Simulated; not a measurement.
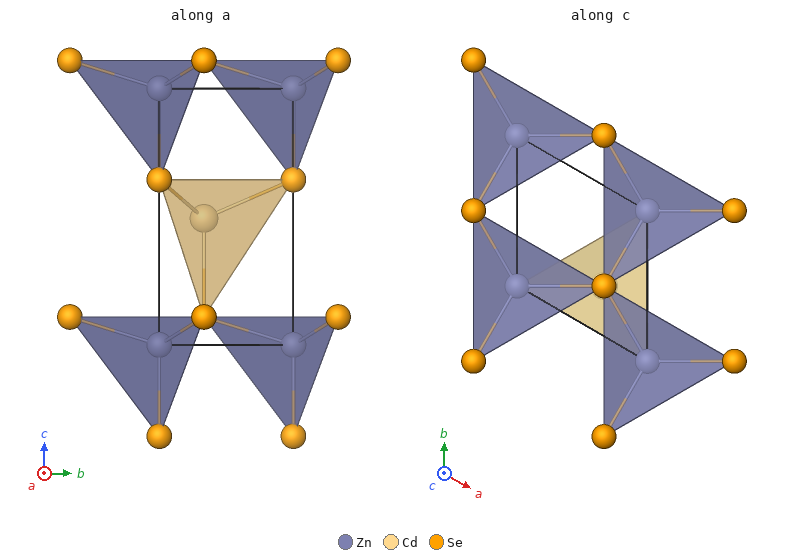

We look at a polyhedral model of the crystal along the a axis and along the c axis. The lines enclose the conventional unit cell; boundary atoms appear with their images. Some neighbours outside the box are added.

ZnCdSe2, space group P3m1 (No. 156), a = 4.15 Å, b = 4.15 Å, c = 6.88 Å, α = 90.00°, β = 90.00°, γ = 120.00°.

Setup: DFT, r2SCAN, plane waves, PAW; plane-wave cutoff 500 eV, a 6×6×4 k-point grid, Fermi-Dirac smearing of 0.02 eV, no spin polarisation.

**What is the electronic character?**

A semiconductor at this level, with a gap of 1.24 eV, direct.

The model was built from a structure listed in the Materials Project. Atoms and cell were optimised with DFT, r2SCAN, plane waves, PAW.

Run time: the r2SCAN relaxation behind this (4 atoms in its input) took 56 s of wall time on 2 threads of Arm Neoverse V2, with a peak memory of 0.62 GiB. The host was shared with other jobs. The program was a development build.
